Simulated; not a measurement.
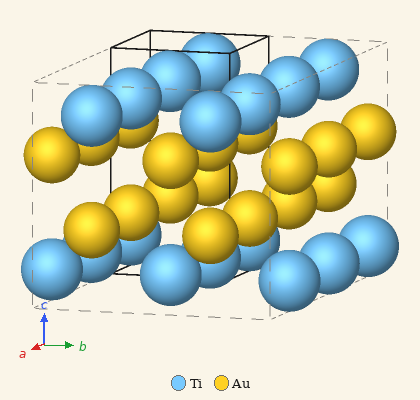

TiAu, space group P4/nmm (No. 129), a = 3.349 Å, b = 3.349 Å, c = 6.116 Å, α = 90.00°, β = 90.00°, γ = 90.00°. Geometry: the structure of a calculation's input, shown in its standard cell. Forms under 0.4 % of the area are left out.

> What shape follows from the Bravais–Friedel–Donnay–Harker rule?

The forms computed, by share of the surface:

| form | faces | d (Å) | share of area (%) |
| --- | --- | --- | --- |
| {101} | 8 | 2.938 | 46.3 |
| {001} | 2 | 6.116 | 43.6 |
| {110} | 4 | 2.368 | 10.1 |

The crystal is plate-like. Widths along a, b and c stand as 1.00 : 1.00 : 0.42.

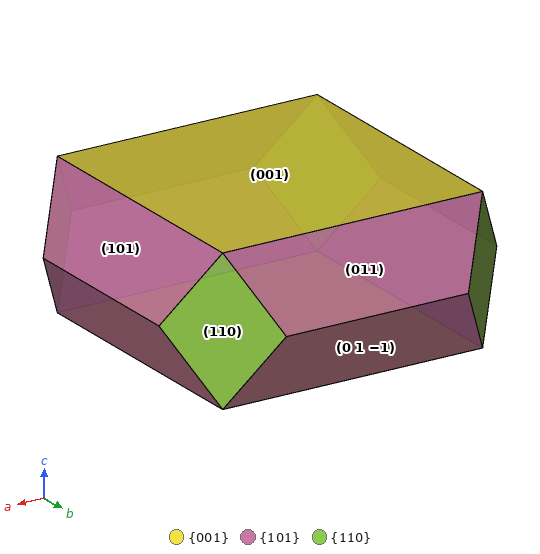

The computed shape, faces indexed. The rule is geometric and ignores bonding and growth conditions.

Time and hardware: the PBE single point behind this (4 atoms in its input) needed 41 s on one thread of Arm Neoverse V1, with a peak memory of 0.68 GiB. The host was shared, and the program was a development build.
